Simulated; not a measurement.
The calculation's input:

```
crystal:
  lattice:
    - [-2.1008049414, 2.1008049414, 4.9873009981]
    - [2.1008049414, -2.1008049414, 4.9873009981]
    - [2.1008049414, 2.1008049414, -4.9873009981]
  atoms:
    - { symbol: Th, position: [0.0, 0.0, 0.0] }
    - { symbol: Rh, position: [0.25, 0.75, 0.5] }
    - { symbol: Rh, position: [0.75, 0.25, 0.5] }
    - { symbol: Ge, position: [0.625, 0.625, 0.0] }
    - { symbol: Ge, position: [0.375, 0.375, 0.0] }
hamiltonian:
  xc: pbe
  pseudopotentials: { kind: paw }
kpoints:
  mp_grid: { grid: [9, 9, 9] }
scf:
  occupations: { method: fermi_dirac, width: 0.05 }
output:
  forces: true
  stress: true
  eigenvalues: true
  write_density: true
  write_potential: true
  elf: true
  volumetric_format: npy
```

Launched as:

```sh
dft run input.yaml --threads 2 --pin off --max-ram 5120MiB --backend cpu --events-out ev --progress --plain --runs-dir out
```

Below, planes, directions and counts refer to the conventional cell (a = 4.20 Å, b = 4.20 Å, c = 9.97 Å, α = 90.00°, β = 90.00°, γ = 90.00°).

Space group I4/mmm; not relaxed (largest force 0.7 eV/Å); computed pressure about 8 GPa in this cell.

All numbers below come from Kohn-Sham DFT of a periodic cell, PBE, built-in PAW.

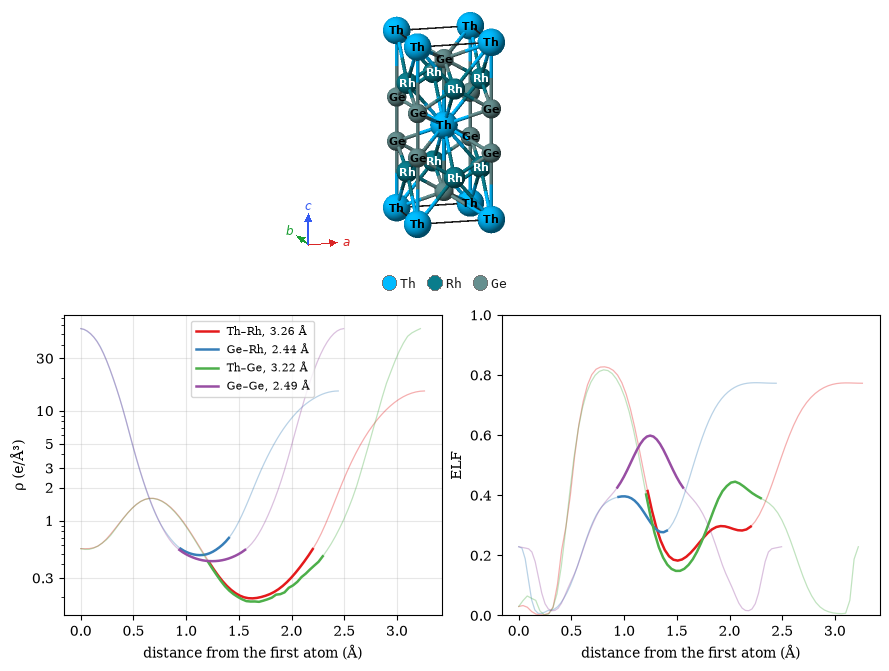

ThGe₂Rh₂. Valence charge density (pseudo) and ELF along straight lines between neighbouring atoms. Thin, pale parts lie inside the atomic spheres. The structure is drawn too.

In a PAW calculation such maps are meaningful between the atoms, not at the nuclei.

### What can be read from the curves?

Th–Rh (3.26 Å): ρ at the midpoint is about 0.2 e/Å³; the ELF is about 0.20 at the midpoint; no localised pair shows between them.
Ge–Rh (2.44 Å): ρ at the midpoint is about 0.5 e/Å³; the ELF is about 0.30 at the midpoint.
Th–Ge (3.22 Å): ρ is about 0.18 e/Å³ halfway; the ELF is about 0.15 at the midpoint: no localised pair shows between them.
Ge–Ge (2.49 Å): ρ at the midpoint is about 0.43 e/Å³; the ELF reaches about 0.60 near the midpoint.

The PBE single point behind this (5 atoms in its input) needed 10 s of wall time on 2 threads of Arm Neoverse V2, with a peak memory of 0.55 GiB. The host was shared, and the program was a development build.
